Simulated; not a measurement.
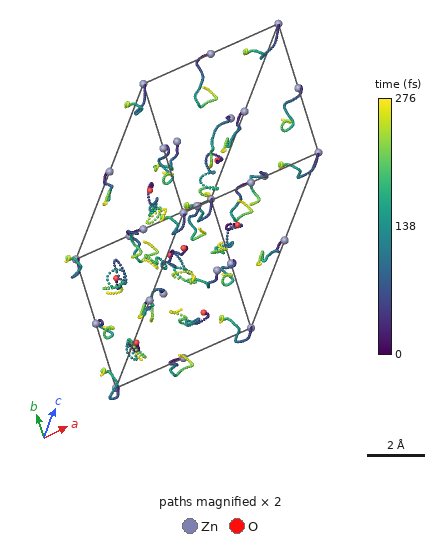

A Born-Oppenheimer molecular dynamics run of a 16-atom cell of ZnO (set up in F-43m), 276 fs long. Dots mark each atom's position at evenly spaced times, coloured by time; spheres stand at the starting positions. The excursions are magnified 2 times. Seen from a free direction in the reduced simulation cell.

Level of theory: DFT PBEsol, scalar-relativistic, plane waves, PAW. Settings: plane-wave cutoff 420 eV; k-point mesh 2 × 2 × 2; Fermi-Dirac smearing 0.103 eV; volume 1.04 times that of the reference cell; Langevin thermostat and barostat (NPT); set temperature 1200 K; time step 4 fs; friction 0.005 per fs; target pressure 10 GPa.

**Describe the motion.**

Root-mean-square distances from the starting positions over the second half, with the common drift of all atoms taken out: O 0.27 Å, Zn 0.26 Å. That is small against the typical shortest distance between atoms in the first frame, about 2.0 Å: the atoms vibrate about their sites and the arrangement holds. Over the second half the temperature averages 1025 K (spread ±132 K). The potential energy still changes at the end, so equilibrium isn't shown. The potential energy in the second half lies on average 137 meV per atom above the first frame. The mean pressure there is 17.1 GPa. The volume ends −16.8 % from the start. The conserved quantity stays between −1.2 and 1.9 meV per atom of its start. A straight-line fit has a slope that amounts to −1.3 meV per atom over 276 fs (1.2 % of the mean kinetic energy), and the ripple about it is 2.1 % of the kinetic energy's fluctuation. With a drift under 2 % and a ripple under 7 %, the integration is accurate. The time step of 4 fs is long for the fastest vibrations here (lightest element oxygen).

Time and hardware: the PBEsol dynamics run behind this (16 atoms in its input) took 1.8 min of wall time on 4 threads (processor not recorded). Launch command: `dft run input.yaml --threads 4 --pin off --max-ram 5120MiB --backend cpu --events-out ev --progress --plain --runs-dir out`. The program was a development build.
